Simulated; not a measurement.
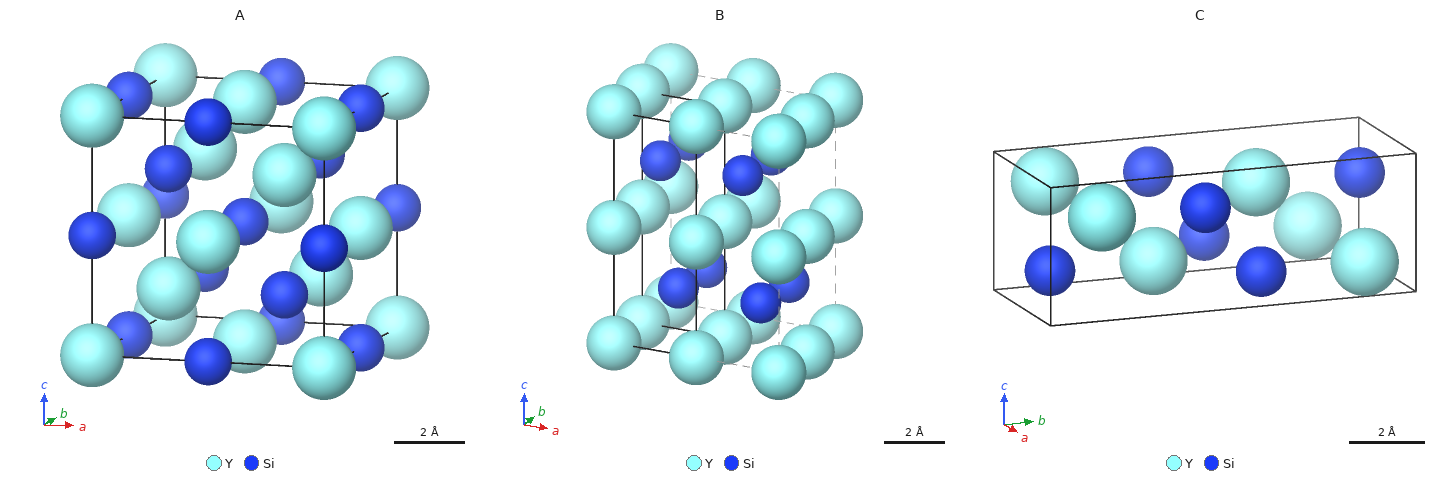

Three structures of YSi, each relaxed to rest (conventional cells in solid outline, small ones repeated, each panel with its own scale). Method: DFT PBE, scalar-relativistic, plane waves, PAW, without spin polarisation.

Question: What are the structures shown?

Answer: A: 16 atoms a cell on a face-centred cubic lattice, Fd-3m; B: nickel arsenide (NiAs) type, P6_3/mmc; C: 8 atoms a cell on a base-centred orthorhombic lattice, Cmcm.

Question: Which of these is lowest in energy, and how far above it do the others lie?

Answer: C, then B (+494 meV/atom) and A (+991 meV/atom), energies at zero smearing.

Question: Collect the results in a table.

Answer:
| panel | structure | E − E(lowest) (meV/atom) | volume (Å³/atom) | gap (eV) |
| --- | --- | --- | --- | --- |
| C | Cmcm | 0 | 21.7 | metal |
| B | P6_3/mmc | 494 | 25.1 | metal |
| A | Fd-3m | 991 | 21.4 | metal |

Some of these may be structure types tried for this composition rather than known phases, and the most stable form need not be among them. Gaps are taken on the k-mesh or band path of each run.

Wall times: PBE single point (4 atoms), 26 s; PBE cell relaxation (2 runs, 4 to 8 atoms), 43 to 52 s each. They ran on one thread of Arm Neoverse V1 or Intel Xeon 6975P-C (Granite Rapids). This isn't a like-for-like benchmark. The hosts were shared, so the times are rough. The program was a development build.
